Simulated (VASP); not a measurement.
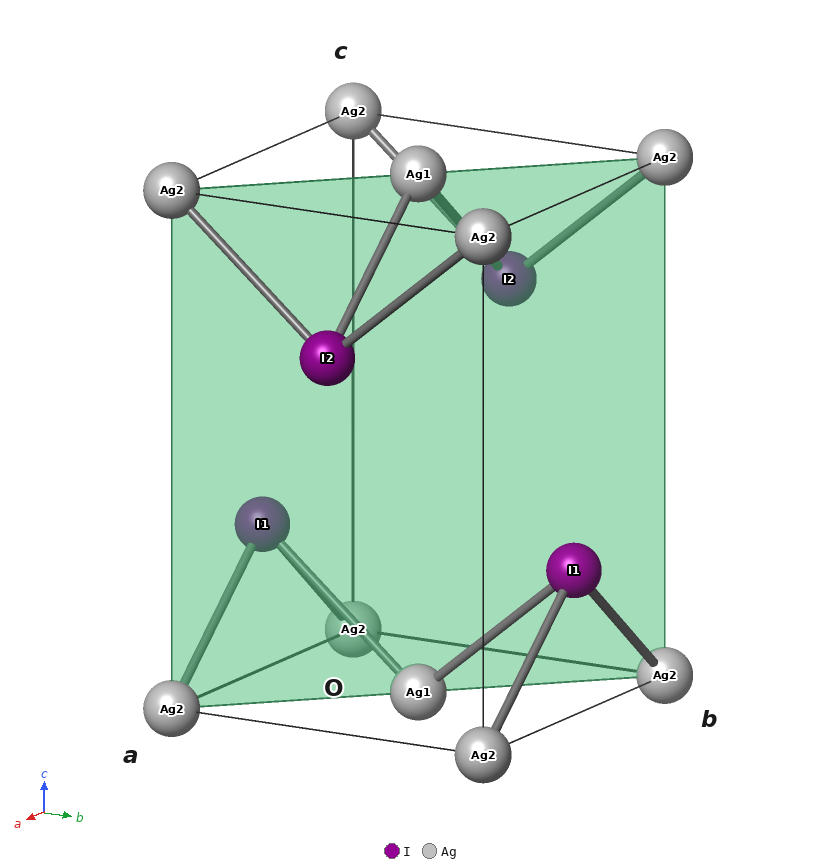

Crystal: AgI, a cell listed in the Materials Project, as set up for an electronic-structure calculation. The shaded plane is a symmetry element of the crystal. The drawing is computed from the coordinates (standard cell, symmetry found to 0.002 Å).

a = 4.471 Å, b = 4.471 Å, c = 6.645 Å, α = 90.00°, β = 90.00°, γ = 90.00°.

```json
{"atom": "I1", "x": "0.5000", "y": "0.0000", "z": "0.2792"}
{"atom": "I2", "x": "0.0000", "y": "0.5000", "z": "0.7208"}
{"atom": "Ag1", "x": "0.5000", "y": "0.5000", "z": "0.0000"}
{"atom": "Ag2", "x": "0.0000", "y": "0.0000", "z": "0.0000"}
```

Is it a mirror or a glide plane, and what is the operation?

Answer. It is a glide plane with glide vector (1/2, −1/2, 0), parallel to (1 1 0), through (1/2, 1/2, 1/2): x, y, z → −y+3/2, −x+1/2, z.

Onto which atom does it carry each atom (up to whole multiples of a, b and c)?

Answer. I1 → I1, I2 → I2, Ag1 → Ag2, Ag2 → Ag1.

What is the crystal's space group?

Answer. No. 129, P4/nmm, origin choice 1.

The PBE single point behind this (4 atoms in its input) took 56 s of wall time on one MPI rank of Intel Xeon Platinum 8488C (Sapphire Rapids). Command: `mpirun -np 1 vasp_std > vasp.out`. The host was shared with other jobs, which can slow a run.
